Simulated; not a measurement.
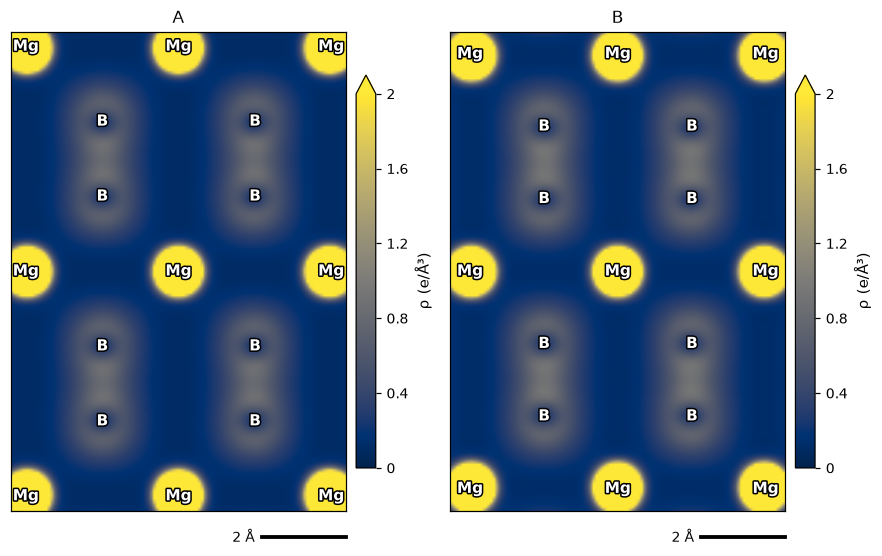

MgB₂. The valence charge density (pseudo) of two cells that differ in size, on the (110) plane of each (indices in the axes of the calculation cell), at one length scale and on one colour scale: A has 9.9 Å³ an atom and B 9.0.

These are results of DFT PBEsol, scalar-relativistic, plane waves, PAW, not measurements.

The density is the valence pseudo-density of a PAW calculation; it isn't the true density close to the nuclei.

Question: What does the compression do to the bonding and the properties?

Answer: From the larger cell to the smaller, the shortest Mg–B contact goes from 2.54 to 2.45 Å, and the density at its midpoint from 0.2 to 0.23 e/Å³; B–B goes from 1.78 to 1.72 Å, and the density at its midpoint from 0.82 to 0.9 e/Å³; the pressure goes from −5 to 11 GPa.

Of two timed runs behind this (PBEsol single point; inputs of 3 atoms), the shorter took 6.6 s of wall time and the longer 8.3 s, on one thread (processor not recorded). The program was a development build.
